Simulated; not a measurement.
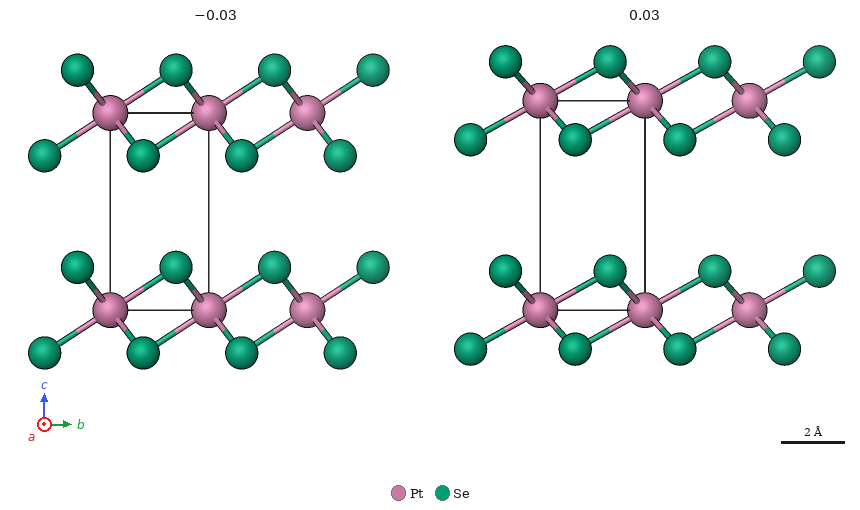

A crystal of PtSe2 (set up in P-3m1), under equal strain along all axes (cell held, atoms relaxed), with energies (extrapolated to zero smearing) counted from the relaxed crystal, which is the row at zero. The picture shows the first and the last member. Style: ball-and-stick. Shown: the cell of the calculation, repeated 1 × 2 × 1 with one cell outlined, along the a axis.

Computed with an electronic-structure code: DFT PBE, scalar-relativistic, plane waves, PAW. Settings: plane-wave cutoff 420 eV; k-point mesh 12 × 12 × 4; occupations gaussian; smearing width 0.02 eV; no spin polarisation; atoms relaxed in a fixed cell; force threshold 0.008 eV/Å.

```tsv
strain	energy (meV/atom)	a (Å)	c (Å)	band gap (eV)
−0.03	23.12	3.639	6.306	0.81
−0.02	10.08	3.677	6.371	0.83
−0.01	?	?	?	?
0.0	0.00	3.752	6.501	0.82
0.01	2.42	3.789	6.566	0.80
0.02	9.46	3.827	6.631	0.77
0.03	20.90	3.864	6.696	0.73
```

Estimate the missing row from the others, and compare with the calculation.

A parabola through three neighbouring rows (−0.03, −0.02, 0.0) gives, with Lagrange weights, (−0.3333)(23.12) + (1.0000)(10.08) + (0.3333)(0.00) = 2.37 meV/atom. The calculation gives 2.47 meV/atom (a = 3.714 Å, c = 6.436 Å). The estimate is 0.10 meV/atom too low. For the gap a parabola through the rows −0.03, −0.02, 0.0 gives 0.83 eV, and the calculation 0.83 eV (semilocal gaps, lower than measured ones as a rule). From the first member to the last: Pt–Se 2.508 → 2.555 Å.

The whole series:

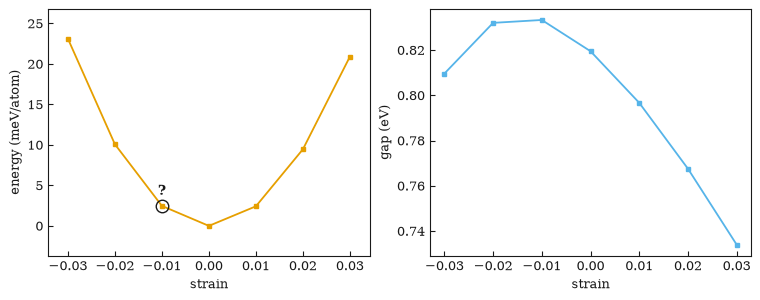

Limits of the set-up: without a dispersion correction the spacing of layers or molecules that only dispersion holds together is unreliable.

Wall times with 3 atoms in the input, where recorded: PBE single point, 7.7 s on one thread of Intel Xeon Platinum 8375C (Ice Lake); PBE relaxation (6 runs), 22 to 28 s each on one thread of Intel Xeon at 2.7 GHz. Launch command: `dft run input.yaml --threads 1 --pin off --max-ram 2560MiB --backend cpu --events-out ev --progress --plain --runs-dir out`. The times give a sense of scale, and aren't a controlled comparison. The hosts were shared, so the times are rough. The program was a development build.
